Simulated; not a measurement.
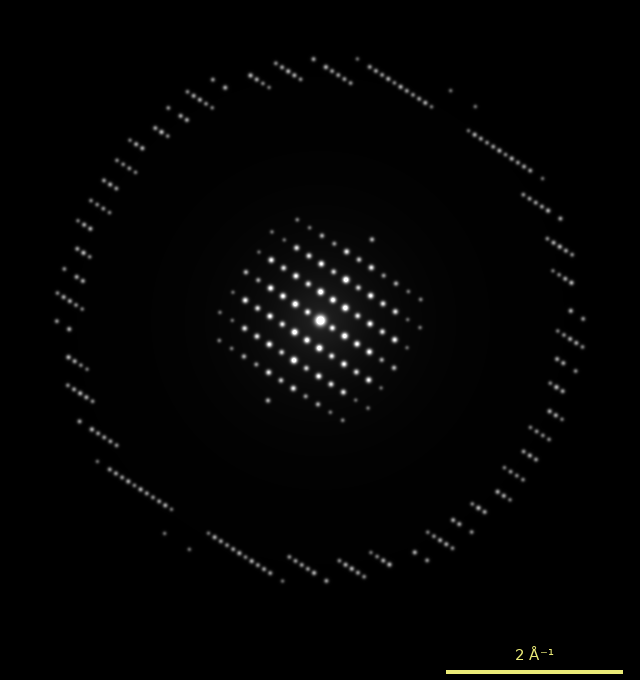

Wide-angle electron diffraction pattern, simulated kinematically at 100 kV (λ = 0.0370 Å, B = 0.2 Å², logarithmic intensity scale). The centre holds the zero-order Laue zone; the ring outside it is the first higher-order Laue zone that is excited.

Measure the ring and find the spacing of the reciprocal-lattice layers along the beam.

The ring radius is about 2.9 Å⁻¹, so H ≈ λG²/2 is about 0.15 Å⁻¹, and 1/H, about 6.6 Å, is the shortest lattice translation along the beam.

The crystal is Y₄C₅, space group Pbam (No. 55), a = 6.597 Å, b = 11.976 Å, c = 3.672 Å, seen along [100]. Structure: coordinates from a relaxation with DFT PBE, scalar-relativistic, plane waves, PAW.

What symmetry do the zero layer and the whole pattern have?

Zero layer: 2mm. With the outer ring, and with Friedel's law holding in this kinematic picture: 2mm.

Time and hardware: the PBE cell relaxation behind this (18 atoms in its input) needed 13 min of wall time on one thread of Arm Neoverse V1, with a peak memory of 1.3 GiB. The host was shared with other jobs. The program was a development build.
